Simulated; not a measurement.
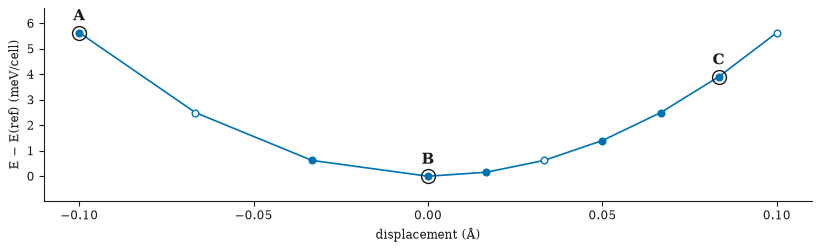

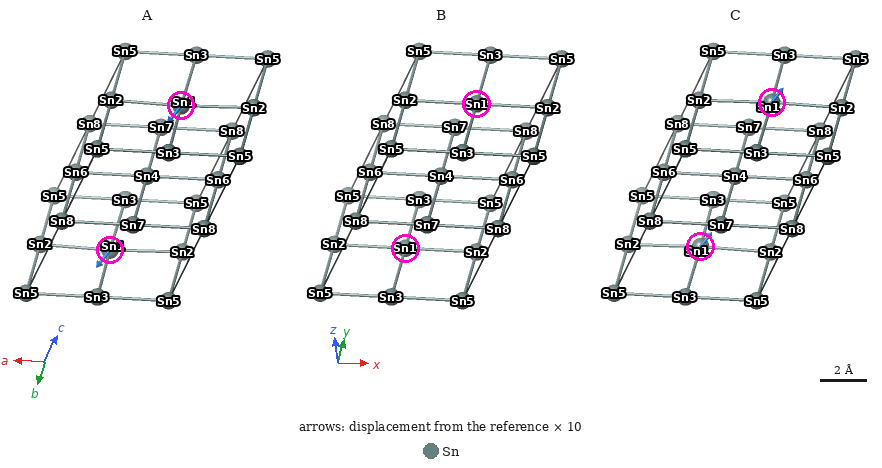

A scan of crystalline Sn (I4/mmm): Sn1 (one in each cell of 8 atoms) is moved along Cartesian [1 1 1], all else fixed. The lettered frames are marked on the plot. Hollow markers are points alike by symmetry, not computed again. A ball-and-stick model of the cell of the calculation, seen from a free direction. The ringed atoms are those of the scanned coordinate. Blue arrows: displacements from the reference.

The calculation used DFT PBEsol, scalar-relativistic, plane waves, PAW. Set-up: plane-wave cutoff 420 eV; k-point mesh 10 × 10 × 10; occupations gaussian; smearing width 0.15 eV; no spin polarisation. Energies (free energies at the smearing named) are counted from the cell as listed in its source, which wasn't relaxed.

Question: What does the scan show?

Answer: The lowest computed point lies at the displacement 0.00 Å (0.00 meV/cell). The end points stand at 5.63 meV/cell (−0.10 Å) and 5.63 meV/cell (0.10 Å). A fit over the points gives a curvature at zero of about 1.1 eV/Å². The well is symmetric. At the highest point the shortest interatomic distance is 3.12 Å, against 3.18 Å in the reference. The distortion takes the space group from I4/mmm to Cm.

Timing: 7 of the runs behind this (PBEsol single point; inputs of 8 atoms) took 64 s to 3.8 min of wall time each (median 2.6 min), on 2 threads of Arm Neoverse V2. Launch command: `dft run input.yaml --threads 2 --pin off --max-ram 5120MiB --backend cpu --events-out ev --progress --plain --runs-dir out`. The hosts were shared, and the program was a development build.
